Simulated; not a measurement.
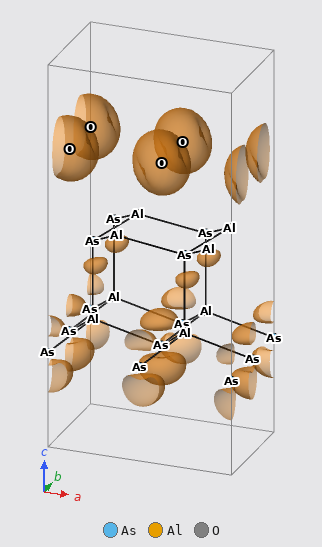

Figure. Al₂As₂O (slab). Isosurface of the spin density at +0.03 e/Å³ (orange), seen slightly off an axis. Sticks mark near contacts.

A point of a scan over the structure, not its minimum; not relaxed (largest force 1.4 eV/Å); PAW files of the earlier set (soft_1); spin-polarised.

These are results of DFT PBE+D3(BJ), scalar-relativistic, plane waves, PAW, not measurements.

Core electrons are frozen (PAW), and the valence fields are smoothed inside the atomic spheres.

```xyz
5
Lattice="4.0050 0.0000 0.0000 -2.0025 3.4684 0.0000 0.0000 0.0000 21.3466" Properties=species:S:1:pos:R:3 pbc="T T T"
As    0.0000    0.0000    3.9999
Al    0.0000    2.3123    4.8175
As    0.0000    2.3123    7.4640
Al    2.0025    1.1561    8.0466
O    -0.6675    1.9269   10.5465
```

Which atoms carry the moments, and with what signs?

The largest spin moments sit on O: +1.5 μB in one cell of 5 atoms, with smaller moments on other sites: As (up to +0.12 μB): a single local moment. The cell of the calculation (5 atoms) carries 2.0 μB of net spin moment.

Time and hardware: the PBE+D3(BJ) single point behind this (5 atoms in its input) took 98 s on one thread of Arm Neoverse V2, with a peak memory of 0.62 GiB. Launch command: `dft run input.yaml --threads 1 --pin off --max-ram 3072MiB --backend cpu --events-out ev --progress --plain --runs-dir out`. The host was shared, and the program was a development build.
